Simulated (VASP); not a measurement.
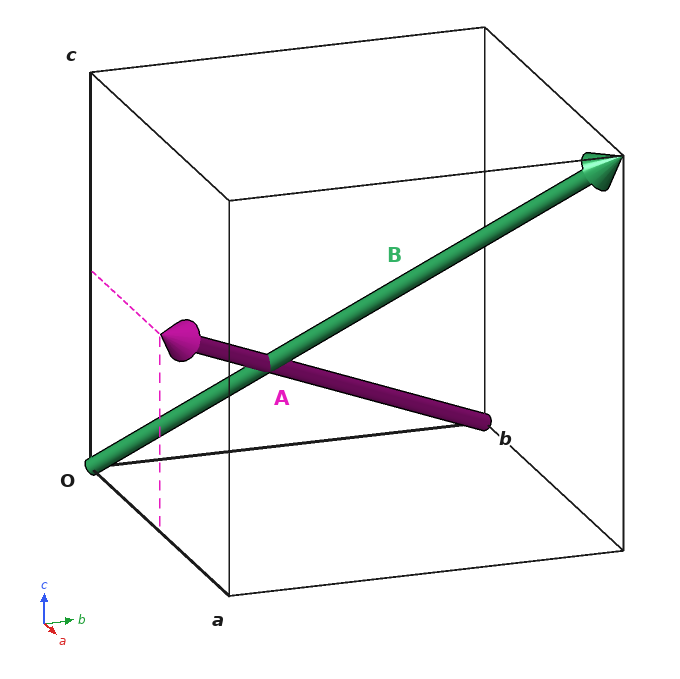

Each arrow starts at a corner of the unit cell and ends on its surface; where a tip isn't a corner, dashed lines run from it parallel to the axes. Crystal: CeTe, an entry of the Crystallography Open Database, as set up for an electronic-structure calculation. All values are computed from the atomic coordinates in the standard setting (tolerance 0.002 Å).

a = 6.346 Å, b = 6.346 Å, c = 6.346 Å, α = 90.00°, β = 90.00°, γ = 90.00°.

Question: Index the directions.

Answer: Arrow A runs from (0, 1, 0) to (1/2, 0, 1/2), so [1 −2 1]; Arrow B runs from (0, 0, 0) to (1, 1, 1), so [1 1 1].

Question: How long is the vector ua + vb + wc in each case, and what angles do the directions make?

Answer: A 15.544 Å; B 10.992 Å. A–B: 90.0°.

Question: In Fm-3m, No. 225, how many directions are equivalent to A (Laue class m-3m, both senses counted)?

Answer: 24.

Timing: the PBE single point behind this (2 atoms in its input) took 95 s of wall time on one MPI rank of Intel Xeon Platinum 8559C (Emerald Rapids). Launch command: `mpirun -np 1 vasp_std > vasp.out`. The host was shared with other jobs.
